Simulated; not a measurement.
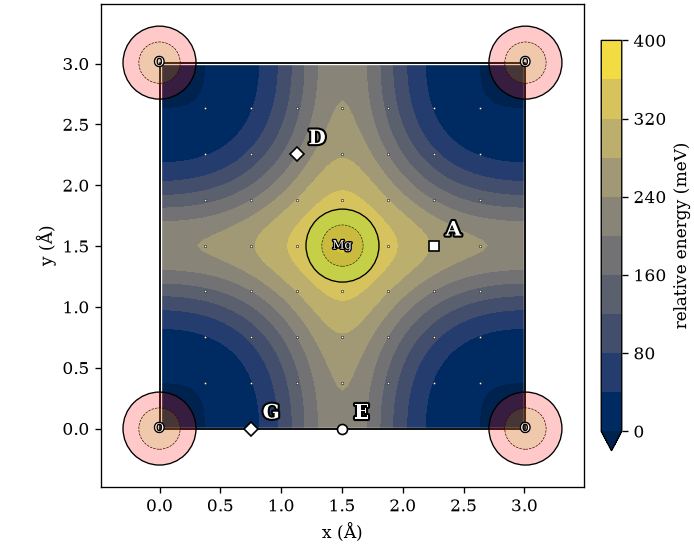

Br on a MgO(100) slab cut from the Fm-3m phase, its upper half relaxed before the scan (24 atoms of substrate and one adsorbate in a 2 × 2 cell). 
- Br is moved over the surface cell; relaxed at each place: the height of the adsorbate's atoms; substrate rigid; the origin of the map has the adsorbate above O21.
- Places are given modulo a cell vector. The map is drawn in real space over the plane of the surface.
- The grid has 8 × 8 points; 15 points were computed and 49 follow by symmetry.
- Places are given in fractions of the 1 × 1 surface cell.
- Energies: meV, counted from the lowest grid point.
- Method: DFT PBE, scalar-relativistic, plane waves, PAW. Settings: cutoff 420 eV, k-mesh 5×5×1, gaussian smearing 0.05 eV, spin-polarised.

Drawn: filled contours, dots at the grid points, labelled circles for the atoms of the top layer and small ones for the second layer, the outline of one cell of the plane, lettered points. Between grid points the surface is interpolated.

Q: What kind of point is each of D, E: minimum, saddle, maximum or slope?

A: D: on a slope; E: saddle point. (In these two coordinates alone; a stationary point may lie a little off the grid point.)

Q: Rank the lettered points by energy, lowest first.

A: G (27 meV), D (198 meV), E (235 meV), A (276 meV).

PAW datasets: the set soft_1.

The run behind this (25 atoms in its input) took 63 min of wall time on 8 threads of Arm Neoverse N1. The command was `dft run input.yaml --threads 8 --pin off --max-ram 22528MiB --backend cpu --events-out ev --progress --plain --runs-dir out`. The host was shared with other jobs. The program was a development build.
